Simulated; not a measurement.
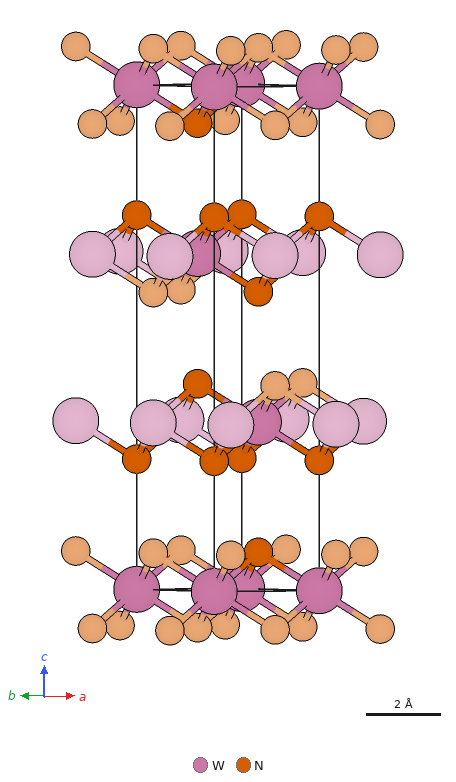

Fig. 1: The structure as given in the input (ball-and-stick view of the cell 3 times as large as that of the calculation, set on its symmetry axes, seen at an oblique angle; neighbours outside the cell are drawn fainter). Near neighbours in the crystal (not all of them lie inside the picture): W has 6 N at 2.01 Å; N has 3 W at 2.01 Å.

## WN$_{2}$: single-point calculation

- system: WN$_{2}$ (R-3m, 3 atoms in the cell)
- method: DFT, PBEsol, dispersion d3bj, plane waves, PAW, no spin polarisation

The structure derives from an entry of the Crystallography Open Database.

### The input
```yaml
crystal:
  lattice:
    - [1.4912161251, 0.8609540312, 4.6035195957]
    - [-1.4912161251, 0.8609540312, 4.6035195957]
    - [0.0, -1.7219080625, 4.6035195957]
  atoms:
    - { symbol: W, position: [0.0, 0.0, 0.0] }
    - { symbol: "N", position: [0.2582325857, 0.2582325857, 0.2582325857] }
    - { symbol: "N", position: [0.7417674143, 0.7417674143, 0.7417674143] }
basis:
  ecutwfc: 420
kpoints:
  mp_grid: { grid: [12, 12, 12] }
hamiltonian:
  xc: pbesol
  dispersion: d3bj
scf:
  occupations: { method: methfessel_paxton, width: 0.001 }
  n_extra_bands: 16
output:
  forces: true
  eigenvalues: true
  stress: true
```

Hardware: 1 thread of Intel Xeon (Sapphire Rapids), 32 GiB of memory available, shared host.

Launch command:
```bash
dft run input.yaml --threads 1 --pin off --max-ram 3072MiB --backend cpu --events-out ev --progress --plain --runs-dir out
```

### The program's output
```
basis.fft_grid_basis auto: the FFT boxes are laid along the combinations [[1, 0, -1], [0, 1, -1], [0, 0, 1]] of the cell's own vectors, 2.982, 2.982 and 4.915 Å long. The dense box has 20×20×36 points. Along the cell's own vectors, as sized, it would have 36×36×36, 3.24 times as many. Of the 12 symmetry operations that the crystal satisfies within crystal.symmetry.tolerance (time reversal apart; of a slab, those that keep its plane) the dense box along the cell's own vectors carries 12, and the one as laid loses 8 of those. basis.fft_grid_basis: typed keeps the cell's own vectors: state it where this run's energies or levels are differenced outside the engine with another run's, or held beside a run that keeps those vectors.
scf.n_extra_bands = 16 over 12 filled bands (N_el = 24.0): the run solves 28 bands
Engine: dft, x86_64-unknown-linux-gnu
Pseudopotentials: kind: paw
Pseudopotential: W, paw, valence charge 14, recommended cutoff 420 eV (normal), W.paw
Pseudopotential: N, paw, valence charge 5, recommended cutoff 420 eV (normal), N.paw
Functional definition: PBEsol
  exchange = pbesol_x
  correlation = pbesol_c
Crystal: 3 atoms, lattice volume = 35.462 Å³
Basis set: ecut = 420 eV, 675 PW (Γ), FFT grids on a1−a3, a2−a3, a3, exchange–correlation on 40×40×72 points (8 copies of the dense FFT grid, shifted against one another)
Bands: 28, of which v1, the nominal top of the filled ones, is band 12 counted from 1 (11 counted from 0)
Symmetry: 12 space group operations
Space group: R-3m (ITA 166), of the structure as read, at distance tolerance 3.3e-5 Å
k-points: 189 of 1728
Non-local potential: W, projectors of the file, l = 0: 3, l = 1: 2, l = 2: 2, l = 3: 1
Non-local potential: N, projectors of the file, l = 0: 2, l = 1: 2, l = 2: 1
PAW form: soft (Blöchl's): semilocal exchange-correlation on the pseudo side does not see the compensation charge
PAW frozen core: W, regenerated for the run's functional, and the local potential with it (the file was generated under x = pbe(κ = 0.804, μ = 0.2195149727645171), c = pbe(β = 0.06672455060314922))
PAW frozen core: N, regenerated for the run's functional, and the local potential with it (the file was generated under x = pbe(κ = 0.804, μ = 0.2195149727645171), c = pbe(β = 0.06672455060314922))
PAW one-centre angular grid: W, 590 points (default); XC on 64 Gauss nodes
PAW one-centre angular grid: N, 110 points (default); XC on 64 Gauss nodes
Initial density: superposition of atomic densities (neutral atoms: chi_scale 0, normalization atom), corrected by the library's trained network
Initial wavefunctions: pseudopotential atomic-orbital guess
Functional: x = pbesol(κ = 0.804, μ = 0.12345679012345678), c = pbesol(β = 0.046)
SCF iter   1: F=—  HF=-11014.112129 eV  |F-HF|=—  |Δ(HF+E_count)|=         —  Δρ=1.73e-2  dr2=7.85e-2  ethr=1.77e-3  ⟨swp⟩=6.3  Hψ=26011  notcnv=0  defer=894
preconditioner: auto → none  [insulator: Δε(μ)=0.011 eV  Ē_g=20.498 eV  σ=0.001 eV  W_gap=1.00  n_scr=8 (ndim 8)  ℏωp=24.9 eV  f_vac=0.045  D(μ)=-0.00/eV (n_scr^D=0)  ε∞_Penn≈2.5]
SCF iter   2: F=—  HF=-11014.102452 eV  |F-HF|=—  |Δ(HF+E_count)|=   9.68e-3  S|Δr|=    0.00e0  Δρ=1.14e-2  dr2=5.81e-2  ethr=3.27e-4  ⟨swp⟩=2.5  Hψ=8841  notcnv=0  defer=1900
SCF iter   3: F=—  HF=-11014.093671 eV  |F-HF|=—  |Δ(HF+E_count)|=   8.78e-3  S|Δr|=    0.00e0  Δρ=6.14e-3  dr2=1.41e-2  ethr=2.42e-4  ⟨swp⟩=2.3  Hψ=5557  notcnv=0  defer=1900
SCF iter   4: F=—  HF=-11014.091771 eV  |F-HF|=—  |Δ(HF+E_count)|=   1.90e-3  S|Δr|=    0.00e0  Δρ=2.10e-3  dr2=8.41e-4  ethr=5.88e-5  ⟨swp⟩=2.1  Hψ=4686  notcnv=0  defer=1900
SCF iter   5: F=—  HF=-11014.091699 eV  |F-HF|=—  |Δ(HF+E_count)|=   7.22e-5  S|Δr|=    0.00e0  Δρ=6.97e-4  dr2=1.60e-4  ethr=3.50e-6  ⟨swp⟩=2.3  Hψ=5190  notcnv=0  defer=1900
SCF iter   6: F=—  HF=-11014.091682 eV  |F-HF|=—  |Δ(HF+E_count)|=   1.73e-5  S|Δr|=    0.00e0  Δρ=9.62e-5  dr2=2.76e-6  ethr=6.68e-7  ⟨swp⟩=2.5  Hψ=5436  notcnv=0  defer=1900
SCF iter   7: F=—  HF=-11014.091677 eV  |F-HF|=—  |Δ(HF+E_count)|=   4.12e-6  S|Δr|=    0.00e0  Δρ=1.72e-5  dr2=1.11e-7  ethr=1.15e-8  ⟨swp⟩=2.4  Hψ=5212  notcnv=0  defer=1900
SCF iter   8: F=-11014.091677 eV  HF=-11014.091677 eV  |F-HF|=3.93e-10  |Δ(HF+E_count)|=   5.20e-9  S|Δr|=    0.00e0  Δρ=1.41e-6  dr2=6.19e-10  ethr=4.17e-10  ⟨swp⟩=11.3  Hψ=28674  notcnv=0
SCF 1 converged in 8 iterations: F = -11014.091677 eV  dr2 = 6.19e-10
  greatest PAW one-centre occupation: 1.000 electrons in one spin orbital (limit 2), on the W atom at site 0 (counted from 0), in its partial waves of l = 0
SCF converged after 8 iterations
Stability not checked: this state was not tested for a lower state beside it, because cold or Methfessel-Paxton smearing, or corrected tetrahedra, fill the levels in a way that the test cannot read (fill_not_monotonic; see scf.lower_state_search)
Free energy (F): -11014.091677 eV
Harris-Foulkes:  -11014.091677 eV  (|F-HF|=3.93e-10)
Internal energy: -11014.091677 eV  (E = F + TS)
E sigma→0 (E₀):  -11014.091677 eV
Fermi energy:    12.163110 eV
Step filling:    the computed levels leave a gap of 0.0408 eV = 40.8 smearing widths at the electron count; against every level under it full and every level over it empty, smearing changes F+E_penalty+E_count by +3.58e-184 meV and its σ→0 estimate by -7.42e-182 meV
--- Per-component energies (eV) ---
  E_band       = -198.794541
  E_kinetic    = 708.314437
  E_local      = -1645.291279  (includes V_loc(G=0)·N_el)
  E_nonlocal   = 92.804966
  E_hartree    = 598.887812
  E_xc         = -382.956662
  E_vxc        = -388.754450  (∫ρ·V_xc dr)
  E_paw        = -8679.524969  (= ΣΔE_a)
  E_vpaw       = -163.643775  (= ΣTr[D̂ρ^β])
  E_aug_tail   = 0.000102  (compensation charges beyond the density's cutoff)
  E_ewald      = -1705.874293
  E_disp       = -0.729780  (pairwise vdW)
  E_core_change = 0.277990  (= ΣΔE_core)
  E_smearing   = 0.000000  (= −TS)
  E_closure    = -0.000000  (closes the sum)
  Σ components = -11014.091677   (vs F -11014.091677, Δ=0.00e0)
--- Forces (eV/Å), atoms counted from 1 ---
  atom   1  W      0.00000000     0.00000000     0.00000000
  atom   2  N      0.00000000    -0.00000000     0.00005108
  atom   3  N      0.00000000     0.00000000    -0.00005108
  max |Σ_I F_I| component: 0.00e0 eV/Å
--- Stress (GPa, compression-positive) ---
        0.002976       0.000000       0.000000
        0.000000       0.002976       0.000000
        0.000000       0.000000      -0.002259
  P = ⅓ Tr σ = 0.0012 GPa (0.012 kbar)
--- Band table (eV; the first three rows and the last of 189) ---
  k-point 0: bands = ["-63.0540", "-27.2712", "-27.0624", "-27.0624", "-4.5871", "-0.5600", "5.3307", "5.9519", "5.9519", "11.8201", "11.8201", "11.8562", "12.1835", "12.1835", "15.5417", "19.8213", "20.1625", "20.1625", "21.2858", "27.3593", "29.1378", "29.6287", "29.6287", "34.0523", "36.0586", "36.0586", "40.7890", "40.9468"]
  k-point 1: bands = ["-63.0510", "-27.2626", "-27.1137", "-27.0735", "-4.4118", "-0.7294", "5.4806", "6.0444", "6.0828", "10.7623", "11.0563", "11.9024", "12.9211", "13.0081", "15.5622", "19.5791", "20.0887", "20.2028", "22.0493", "27.2673", "28.8653", "29.2686", "29.9565", "34.8140", "35.4795", "35.7442", "39.5713", "41.0049"]
  k-point 2: bands = ["-63.0428", "-27.2534", "-27.2373", "-27.1036", "-3.9295", "-1.1352", "5.7764", "6.4057", "6.4276", "9.4102", "10.3324", "11.9558", "13.4261", "13.8942", "15.6183", "18.9180", "19.9442", "21.1422", "23.3405", "27.0444", "27.6824", "29.3610", "30.8597", "34.3459", "34.3667", "35.9607", "37.7361", "38.6332"]
  k-point 188: bands = ["-63.0540", "-27.2734", "-27.0625", "-27.0625", "-4.3543", "-1.1263", "5.9870", "5.9870", "6.8837", "9.7034", "11.6934", "11.6934", "12.2174", "12.2174", "15.5439", "20.2039", "20.2039", "21.6028", "21.9210", "23.8015", "30.1661", "30.1661", "34.3667", "34.4782", "35.8011", "35.8011", "37.9086", "38.2036"]
```

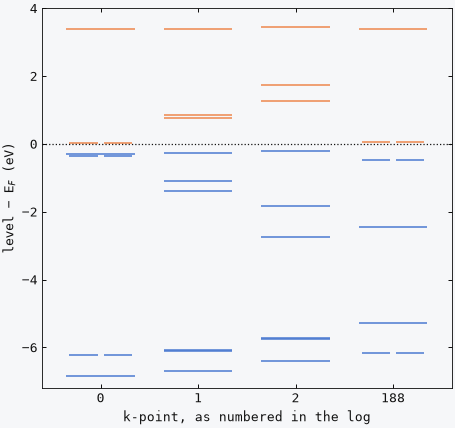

Fig. 2: Kohn–Sham levels near the Fermi level (dotted) at the few k-points that the log prints; levels within 0.02 eV of each other stand side by side. Among these points the highest filled and lowest empty levels are 0.23 eV apart; the gap on the full mesh, 0.04 eV, has an edge at a point that isn't printed.

### Summary

- outcome: converged
- space group (tolerance 0.01 Å): R-3m (166)
- electrons treated: 24
- free energy: −11014.0917 eV
- Fermi energy: 12.163 eV
- gap on the k-point mesh: 0.04 eV
- pressure: 0.00 GPa
- largest force (length of the vector): under 0.001 eV/Å
- wall time: 5.3 s
- peak memory: 0.48 GiB

### Remarks

Settings chosen away from the usual ones: scf.occupations.method set to methfessel_paxton (from gaussian); scf.occupations.width set to 0.001 (from 0.01); scf.n_extra_bands set to 16. Spin–orbit coupling is left out, which matters for W.
